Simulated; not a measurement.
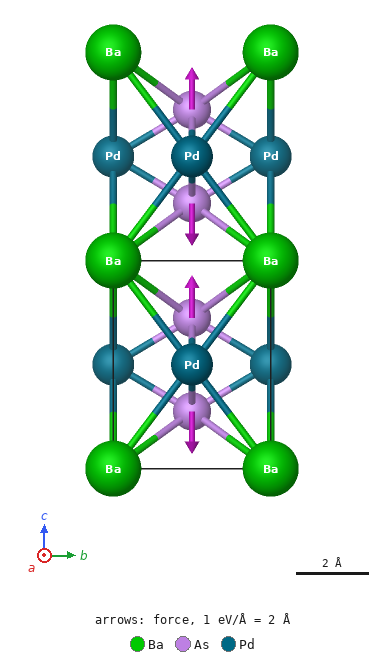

Starting geometry of a crystal of BaAs$_{2}$Pd$_{2}$ (set up in P4/mmm) with the computed forces as purple arrows. A ball-and-stick model of the cell of the calculation, repeated 1 × 1 × 2 with one cell outlined, seen along the a axis.

Case: the database's cell, atoms relaxed.

Computed with DFT PBE, scalar-relativistic, plane waves, PAW. Set-up: plane-wave cutoff 420 eV; k-point mesh 8 × 8 × 6; occupations gaussian; smearing width 0.1 eV; no spin polarisation; atoms relaxed in a fixed cell; force threshold 0.01 eV/Å; at most 40 steps.

What follows when this structure is relaxed?

Answer. It isn't relaxed: the largest force vector, on As atoms, is 0.60 eV/Å. The atoms end up moving mostly along the starting forces (cosine between the two patterns 1.00). The energy falls by 6.2 meV per atom in 3 geometry steps. The largest force component goes from 0.6 to 0.0016 eV/Å. The largest moves, 0.059 Å, are those of As atoms. Ba and Pd stay in place. The cell doesn't change. Near-neighbour distances that change, for instance: As–As 2.600 → 2.718 Å, As–Pd 2.545 → 2.576 Å, As–Ba 3.480 → 3.454 Å. The space group stays P4/mmm (No. 123). Cost: 33 s on 2 threads of Arm Neoverse V1 (shared host), peak memory 0.55 GiB.
